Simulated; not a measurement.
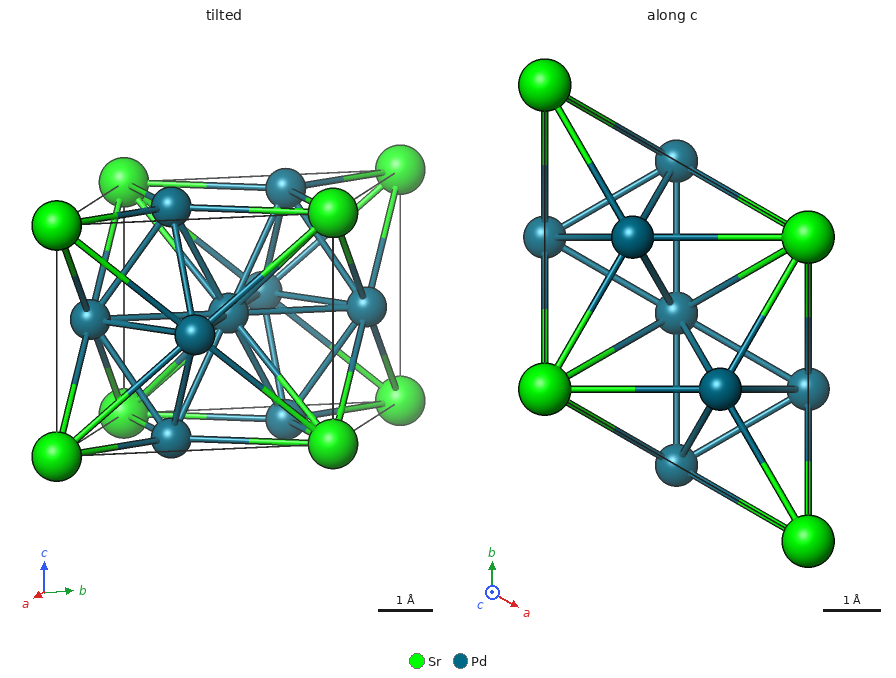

Drawn in the ball-and-stick manner and seen slightly off an axis and along the c axis. Atoms at the boundary of the conventional unit cell (the box) are drawn once for each face, edge or corner they touch. Cell: a = 5.36 Å, b = 5.36 Å, c = 4.35 Å, α = 90.00°, β = 90.00°, γ = 120.00°.

The structure was taken from a structure as deposited in the Crystallography Open Database. Earlier steps of the study, as a rule a relaxation of our own, may have changed the cell and positions, so they can lie some per cent off the listed ones. It was run through an electronic-structure code as a DFT input.

### What can be read from this drawing?

It has the composition SrPd₅. The space group is P6/mmm (No. 191); the lattice is primitive hexagonal. It belongs to the family called CaCu₅ type. With Z = 1, the cell contains 1 Sr, 5 Pd. Sr is coordinated by 18 Pd at about 3.1 to 3.5 Å. The bonds build a three-dimensional framework.

Calculation details: DFT PBEsol, scalar-relativistic, plane waves, PAW; a basis cut at 420 eV, k-points on a 12×12×8 grid, Gaussian smearing of 0.1 eV, no spin polarisation.

### Does it come out as a metal, or with a gap?

No gap: in this calculation bands cross the Fermi level.

### What net charge does each kind of atom have (Bader)?

Sr +1.37 e; Pd -0.27 e.

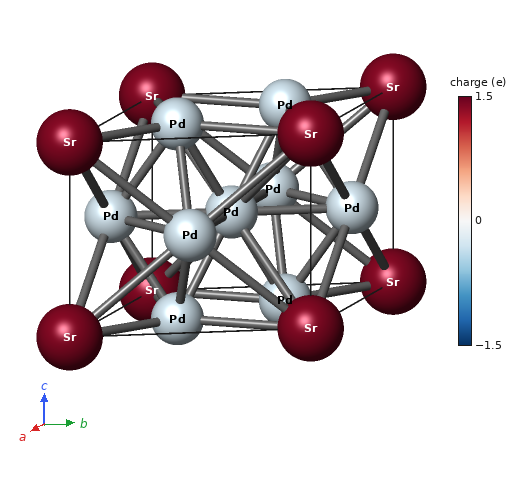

The atoms coloured by those charges. The run's cell of 6 atoms is drawn.

### Is the structure in equilibrium?

Yes. All forces vanish to within 0.01 eV/Å. The pressure is 0.0 GPa, close to zero.

Time and hardware: a run of the PBEsol single point behind this (6 atoms in its input) took 2.5 min (wall time) on one thread of Intel Xeon Platinum 8124M (Skylake/Cascade Lake), with a peak memory of 1.2 GiB. Command: `dft run input.yaml --threads 1 --pin off --max-ram 2560MiB --backend cpu --events-out ev --progress --plain --runs-dir out`. The host was shared, so the time is rough. The program was a development build.
